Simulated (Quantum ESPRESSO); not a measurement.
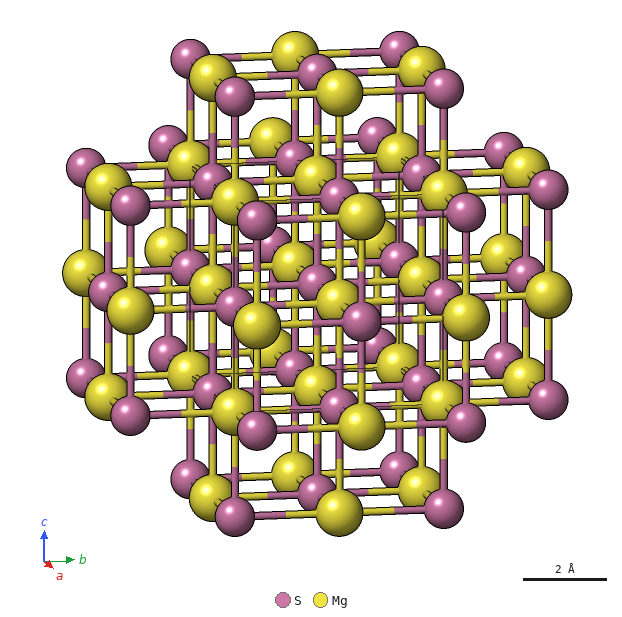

MgS, rock salt (NaCl type), space group Fm-3m (No. 225), a = 5.203 Å, b = 5.203 Å, c = 5.203 Å, α = 90.00°, β = 90.00°, γ = 90.00°. This ball-and-stick model is shown slightly off an axis. Thin lines show the conventional unit cell, with boundary atoms drawn in all their periodic places. Atoms just outside the outline that bond to atoms inside are added. This one geometry was run with six functionals. The cell is a structure as deposited in the Crystallography Open Database.

Alike in all runs: Quantum ESPRESSO 7.5; potentials SG15 PBE 1.2; cutoff 952 eV; k mesh 9 × 9 × 9 on the run's cell of 2 atoms; occupations fermi-dirac, width 0.05 eV; no spin polarisation; no spin-orbit coupling.

| level | pressure (GPa) | gap (eV) |
| --- | --- | --- |
| AM05 | 0.0 | 2.74 |
| LDA | ? | ? |
| PBEsol | -0.6 | 2.71 |
| PBE | 0.9 | 2.80 |
| vdW-DF-cx | 0.3 | 2.93 |
| RPBE | 2.9 | 2.97 |

**What does LDA give?**

Pressure -3.0 GPa; gap 2.46 eV. That is the lowest pressure of all.

**Order the levels by the equilibrium volume that these pressures point to, smallest first.**

LDA (-3.0 GPa), PBEsol (-0.6 GPa), AM05 (0.0 GPa), vdW-DF-cx (0.3 GPa), PBE (0.9 GPa), RPBE (2.9 GPa). A higher pressure at one volume points to a larger equilibrium volume, as long as the bulk moduli are alike; rows a few tenths of a GPa apart can't be told apart.

Gaps are the least found on the k-mesh or band path.

Caveat: the mesh misses the band edges, which the band path finds closer together; rows whose functional differs from that of their potentials carry a shift in pressure and volume, which can reorder them; semilocal functionals give gaps below the measured ones.

Wall times with 2 atoms in the input: PBEsol band structure, 46 s; RPBE band structure, 46 s; PBE band structure, 46 s; AM05 band structure, 46 s; LDA band structure, 47 s; vdW-DF-cx band structure, 2.8 min. They ran on one thread of Arm Neoverse V1. Each time covers all that its run computed. The hosts were shared with other jobs.
